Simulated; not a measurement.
A series of calculations on SnS₂

**1. Relaxation**

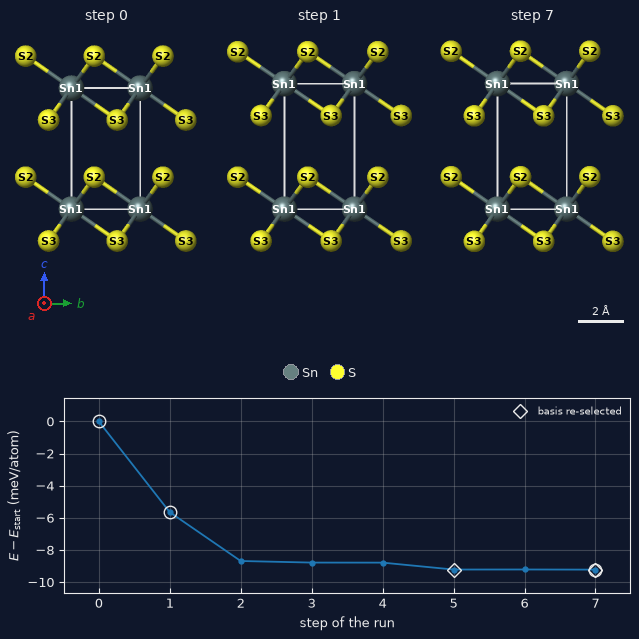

Frames of a relaxation of crystalline SnS2 (set up in P-3m1), marked on the history of the run. Style: ball-and-stick. Shown: the cell of the calculation, along the a axis.

Level of theory: DFT LDA, scalar-relativistic, plane waves, PAW. Settings: plane-wave cutoff 420 eV; k-point mesh 12 × 12 × 6; occupations gaussian; smearing width 0.02 eV; no spin polarisation; cell and atoms relaxed; force threshold 0.005 eV/Å; at most 80 steps.

What happens along the run?

Answer. Over 5 accepted moves (7 points after the start) the energy falls by 9.2 meV per atom. Largest force component: 0.26 eV/Å at the start, 0.0003 eV/Å at the end. The pressure goes from 3.49 to 0.00 GPa. At 2 points the geometry stayed and the basis and grid were re-selected for the new cell (energy shift of 0.4 meV per atom at most each time). The largest moves relative to the cell, 0.037 Å, are those of S2 and S3. S2 goes along −c. Sn stays in place. The volume changes by +5.7 %, with a = b 3.598 → 3.632 Å (+0.9 %), c 5.494 → 5.699 Å (+3.7 %). Near-neighbour distances that change, for instance: Sn1–S2 2.533 → 2.559 Å. The space group stays P-3m1 (No. 164). Energy changes below include the shifts from bases selected anew. From step 0 to 1: S atoms move most (0.05 Å), volume +8.0 %, energy −5.6 meV per atom. From step 1 to 7: S atoms move most (0.02 Å), volume −2.2 %, energy −3.6 meV per atom.

```
step  E − E(0), meV/atom  largest force component, eV/Å  pressure, GPa  volume, Å³/atom                      note
   0                0.00                         0.2635           3.49           20.535                          
   1               -5.64                         0.0582          -1.10           22.185                          
   2               -8.68                         0.0241          -0.24           21.680                          
   3               -8.78                         0.0006           0.01           21.653                          
   4               -8.78                         0.0023           0.03           21.677                          
   5               -9.21                         0.0012           0.03           21.677  same geometry, new basis
   6               -9.21                         0.0003           0.00           21.704                          
   7               -9.22                         0.0003           0.00           21.704  same geometry, new basis
```

**2. Relaxation**

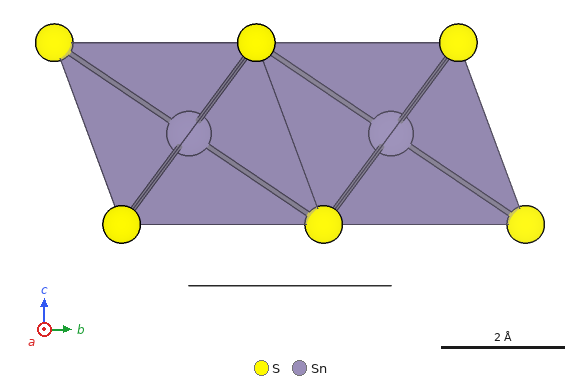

This is the input geometry for a relaxation of a slab of composition SnS$_{2}$. The picture is a polyhedral view of the 2 × 1 repeat of the cell, outlined in the plane, without the vacuum, seen along the a axis.

Level of theory: DFT PBE+D3(BJ), scalar-relativistic, plane waves, PAW; settings changed.

Input file:
```yaml
crystal:
  lattice:
    - [3.8112881723, 0.0, 0.0]
    - [-1.9056440861, 3.3006723783, 0.0]
    - [0.0, 0.0, 31.9125768144]
  atoms:
    - { symbol: S, position: [0.3333333333, 0.6666666667, 0.453491123] }
    - { symbol: Sn, position: [0.0, 0.0, 0.5] }
    - { symbol: S, position: [0.6666666667, 0.3333333333, 0.546508877] }
  periodic: [true, true, false]
basis:
  ecutwfc: 420
kpoints:
  mp_grid: { grid: [12, 12, 1] }
hamiltonian:
  xc: pbe
  dispersion: d3bj
scf:
  occupations: { method: gaussian, width: 0.02 }
  convergence: { dr2_threshold: 1.0e-09 }
output:
  forces: true
  eigenvalues: true
  stress: true
relax:
  adjacent_minimum: "off"
  f_tol: 0.005
  max_steps: 40
  max_displacement: 0.05
```

Launched with:
```bash
dft run input.yaml --threads 1 --pin off --max-ram 2560MiB --backend cpu --events-out ev --progress --plain --runs-dir out
```

What does the optimiser find from here?

After 2 geometry steps the energy has fallen by 24.0 meV per cell of the calculation. The largest force component goes from 0.46 to 0.0036 eV/Å. The largest moves relative to the layer's centre, 0.051 Å, are those of S1 and S3. S1 goes along the normal (+c). Sn stays in place. The lattice vectors keep their values. Near-neighbour distances that change, for instance: S1–Sn2 2.654 → 2.626 Å. The run took 17 s on 1 thread of Intel(R) Xeon(R) 6975P-C (Granite Rapids), with other jobs on the host, peak memory 0.63 GiB.

The end point in the same view:

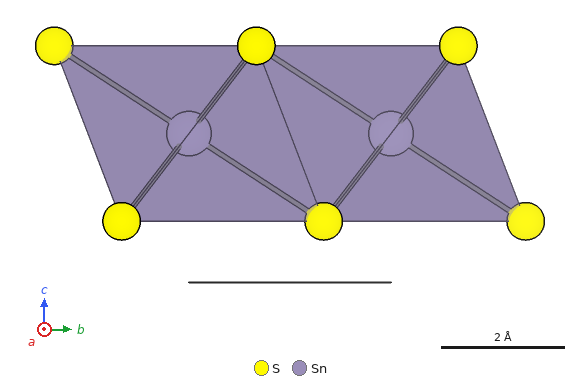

**3. A change**

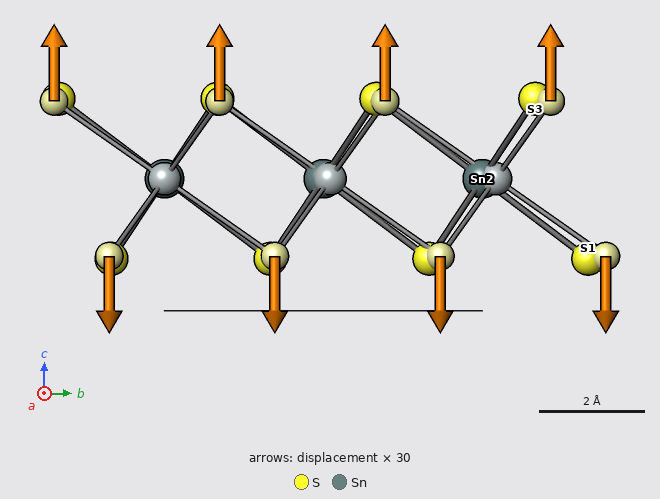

A slab of composition SnS2 (cut from the P-3m1 phase), drawn pale, and a changed version of it, drawn solid. The orange arrows show how the atoms are displaced (without the part that the change of the cell carries along), magnified 30 times. A ball-and-stick model of the 2 × 2 repeat of the cell, outlined in the plane, without the vacuum, seen along the a axis.

Theory: DFT PBE+D3(BJ), scalar-relativistic, plane waves, PAW. Set-up: plane-wave cutoff 420 eV; k-point mesh 12 × 12 × 1; occupations gaussian; smearing width 0.02 eV; no spin polarisation.

> Describe the change and its computed effect.

The sheet is strained in its plane (biaxially) by −4.0 %. The atoms are relaxed. In the plane the drawn cell goes a 7.329 → 7.036 Å (−4.0 %), b 7.329 → 7.036 Å (−4.0 %). The largest moves relative to the cell and the layer's centre, 0.050 Å, are those of S1 and S3. S1 goes along the normal (−c). Sn stays in place. Some distances before and after: S–Sn 2.584 → 2.545 Å. The space group stays P-3m1 (No. 164). The energy rises by 38.7 meV per atom.
